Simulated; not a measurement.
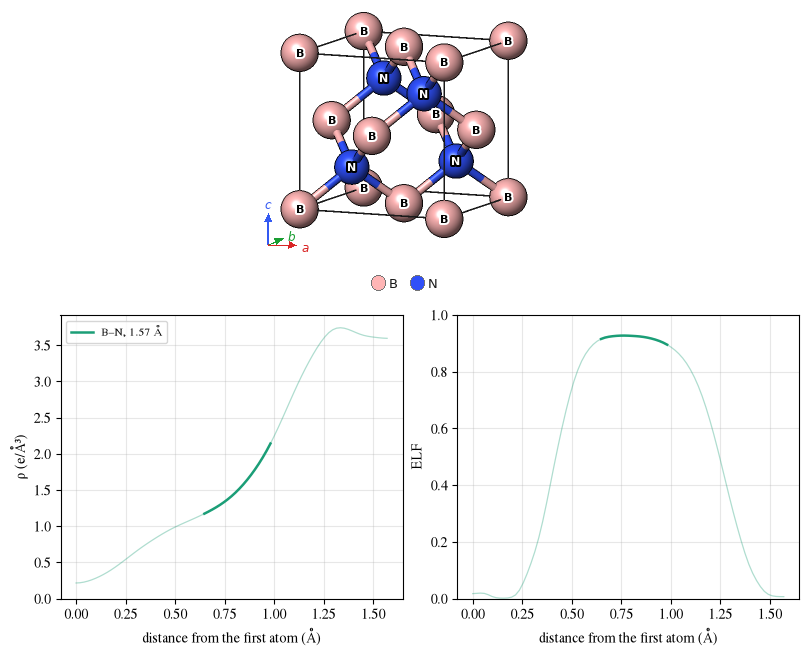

*BN. Valence pseudo-density and electron localisation function along straight lines between neighbouring atoms. Thin, pale parts lie inside the atomic spheres. The structure is drawn too.*

Space group F-43m; a cell that goes back to a database of computed crystals (as listed there, or changed since), not necessarily the ambient phase.

Computed with an electronic-structure code, DFT PBE, scalar-relativistic, plane waves, PAW.

In a PAW calculation such maps are meaningful between the atoms, not at the nuclei.

What can be read from the curves?

B–N (1.57 Å): ρ at the midpoint is about 1.4 e/Å³; the ELF peaks at about 0.95 between the atoms: a shared but strongly polarised pair.

Timing: a run of the PBE cell relaxation behind this took 2.6 s of wall time on one thread of Intel Xeon Platinum 8488C (Sapphire Rapids). Shared host; development build.
